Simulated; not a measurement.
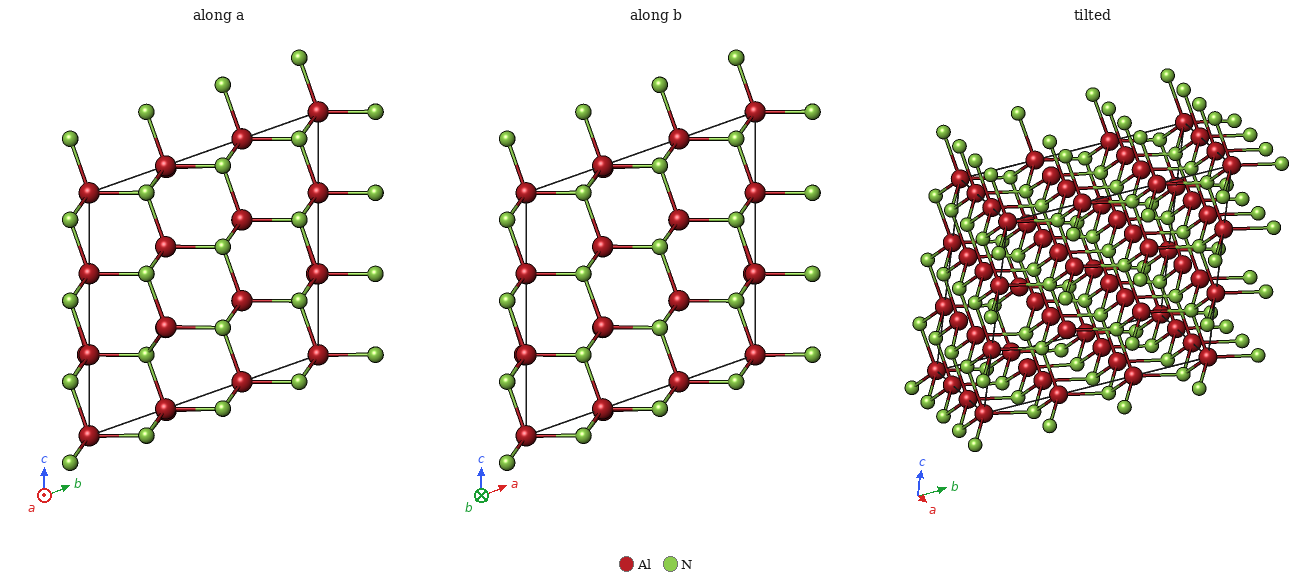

We look at a ball-and-stick model of the crystal along the a axis, along the b axis and slightly off an axis. Lines trace the edges of the simulation cell. A few atoms beyond the faces are included.

The cell is given by a = 9.341 Å, b = 9.341 Å, c = 9.341 Å, α = 60.00°, β = 60.00°, γ = 60.00°.

Counted as bonded: Al–N up to 2.40 Å (cut-off distances).

The composition is Al$_{27}$N$_{26}$.

**Identify the Bravais lattice.**

Face-centred cubic.

**Give the coordination environment of N.**

Four Al in a tetrahedral arrangement at about 1.9 Å.

**What extended units do the bonds make?**

The bonds build a three-dimensional framework.

Provenance: a structure listed in the Materials Project, repeated into a supercell with a point defect put in. The atoms were relaxed in a fixed cell with DFT PBE, scalar-relativistic, plane waves, PAW.

Timing: the PBE relaxation behind this (53 atoms in its input) took 7 s of wall time on 4 threads of Intel Xeon at 2.6 GHz (Ice Lake), with a peak memory of 0.93 GiB. The host was shared, so the time is rough. The program was a development build.
